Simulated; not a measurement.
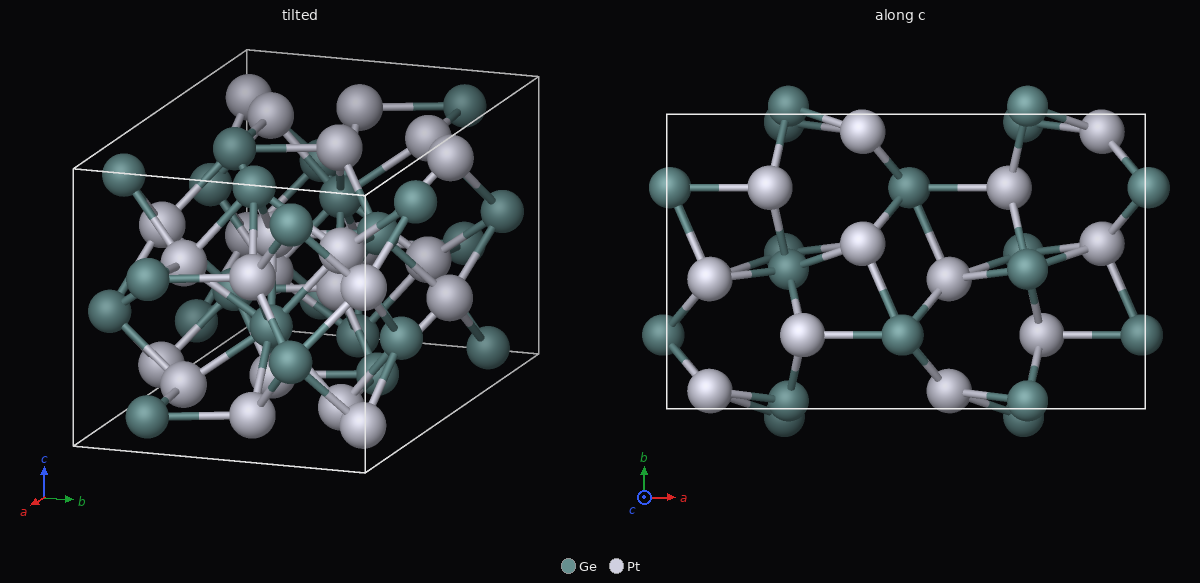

Ball-and-stick drawing of the structure, looking slightly off an axis and along the c axis. The outline marks the conventional unit cell.

The cell is given by a = 12.380 Å, b = 7.622 Å, c = 7.030 Å, α = 90.00°, β = 90.00°, γ = 90.00°.

Bonding distances used: Ge–Pt up to 3.28 Å (cut-off distances).

The composition is Ge2Pt3.

> To which atoms is each Pt bonded?

Five Ge at about 2.6 to 2.7 Å. Some metal-metal contacts may not be counted.

> How do the bonded atoms link up through the crystal?

The bonds build a three-dimensional framework.

The initial geometry was a structure listed in the Materials Project. The geometry comes from a coarse first relaxation with the program, DFT PBE, scalar-relativistic, plane waves, PAW.

Timing: the PBE cell relaxation behind this (40 atoms in its input) took 3.8 min of wall time on 8 threads of Arm Neoverse V1, with a peak memory of 9.2 GiB. The host was shared with other jobs. The program was a development build.
